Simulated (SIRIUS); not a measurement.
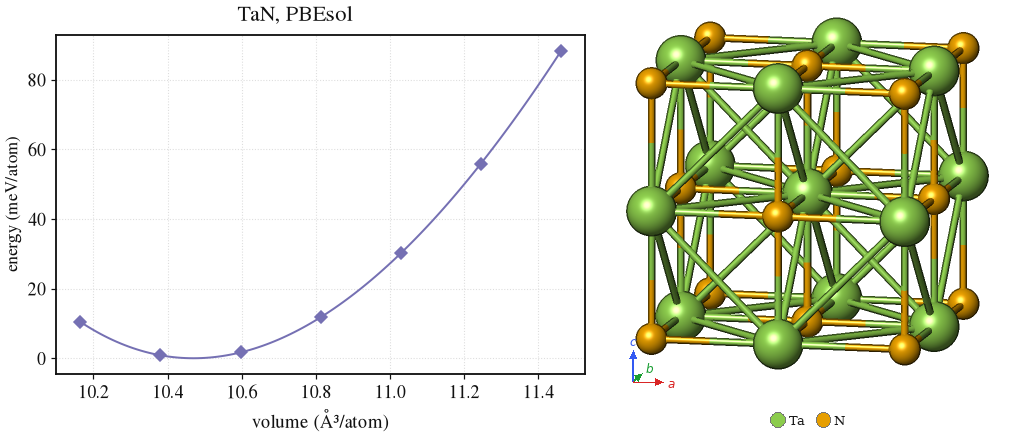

The picture above shows the energy against volume for TaN, space group Fm-3m (No. 225). The conventional cell is drawn beside the plot.

Cell as given: a = 3.127 Å, b = 3.127 Å, c = 3.127 Å, α = 60.00°, β = 60.00°, γ = 60.00°; 2 atoms.

How it was computed, with SIRIUS 7.12.0: all-electron LAPW DFT, no spin polarisation; energies at scaled volumes of the given cell, shape and fractions fixed, counted from the fit's minimum, third-order Birch-Murnaghan fit. Level: PBEsol.

k mesh 10×10×10; occupations Fermi–Dirac; smearing width 0.05 eV; potentials all electron FP LAPW; program settings basis apw+lo standard, gk cutoff 4.64 1/bohr, pw cutoff 24 1/bohr.

This calculation gives: equilibrium volume 10.47 Å³/atom and bulk modulus 356 GPa.

Now Ta is replaced by Al on all its sites, which gives AlN in the same structure. The second calculation uses k mesh 11×11×11. Predict the effect.

The equilibrium volume falls from 10.47 to 8.27 Å³/atom (−21 %) and the bulk modulus falls from 356 to 262 GPa (−26 %).

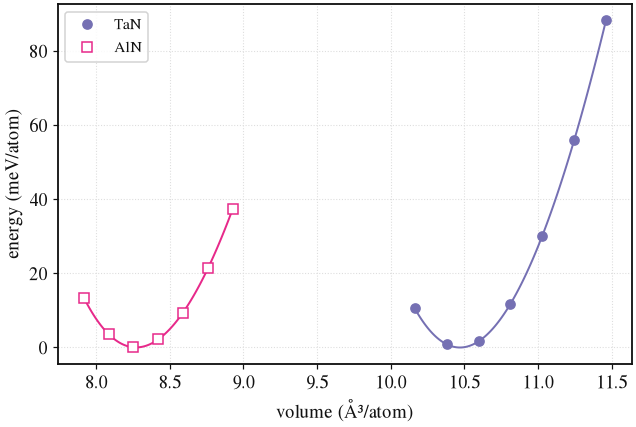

The two results together.

V0 and the bulk modulus come from third-order Birch–Murnaghan fits.

Time and hardware: of two timed runs behind this (PBEsol equation of state; inputs of 2 atoms), the shorter took 8.9 min of wall time and the longer 13 min, on one thread of Arm Neoverse V1 or Intel Xeon Platinum 8175M (Skylake/Cascade Lake). The hosts were shared with other jobs, which can slow a run.
